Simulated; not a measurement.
Consider Ta2N.

```
Ta N
1.0
     3.12874   -0.01117    0.01042
     1.55469    2.71518    0.03524
     0.01630    0.05426    4.80140
Ta N
2 1
Direct
  0.66667 0.66667 0.25471
  0.33333 0.33333 0.74529
  0.00000 0.00000 0.00000
```

Space group P-1; a structure from a database of computed crystals, not necessarily the ambient phase; changed on purpose from its base cell (cell strained at random at fixed volume); not relaxed (largest force 0.5 eV/Å); computed pressure about −9 GPa in this cell.

Method: Kohn-Sham DFT of a periodic cell, PBEsol, PseudoDojo standard.

**Predict the valence pseudo-density and electron localisation function between the atoms.**

Ta–N (2.16 Å): ρ at the midpoint is about 0.61 e/Å³; the ELF peaks at about 0.80 in the valence shell of N, 0.6 Å from its nucleus, and drops to about 0.20 between the two atoms: no localised pair shows between them.
Ta–Ta (2.94 Å): ρ at the midpoint is about 0.29 e/Å³; the ELF is about 0.35 at the midpoint.
Ta–Ta (3.06 Å): the density is about 0.25 e/Å³ at the midpoint; the ELF is about 0.20 at the midpoint: no localised pair shows between them.
The ELF has a maximum of about 0.75 in the space between the atoms, 1.9 Å from four Ta atoms, on no atom or two-centre bond.

**Metal or insulator at this level of theory?**

It has no gap at the Fermi level in this calculation; for some compounds with open d or f shells that is a failure of the functional, or of the magnetic order tried, and not a property.

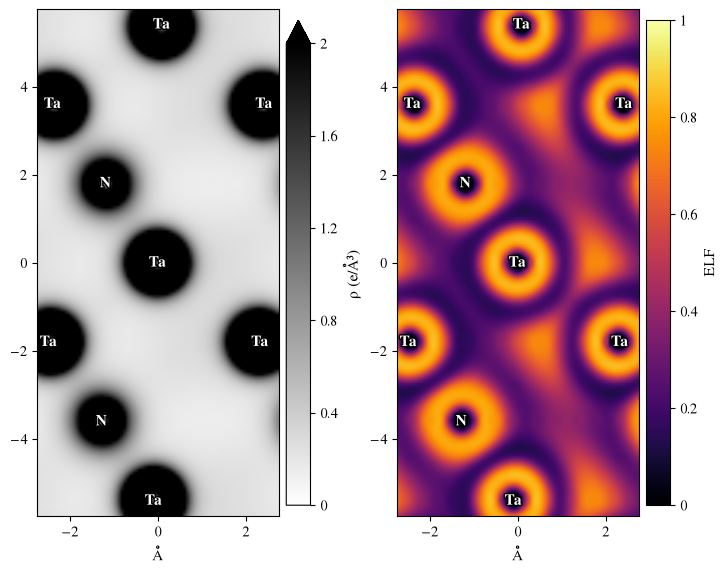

Computed valence pseudo-density and electron localisation function on the (11̄0) plane of the conventional cell, in this order. 

Run time: the run behind this (3 atoms in its input) needed 15 s on 2 threads of Arm Neoverse V1. The host was shared, so the time is rough. The program was a development build.
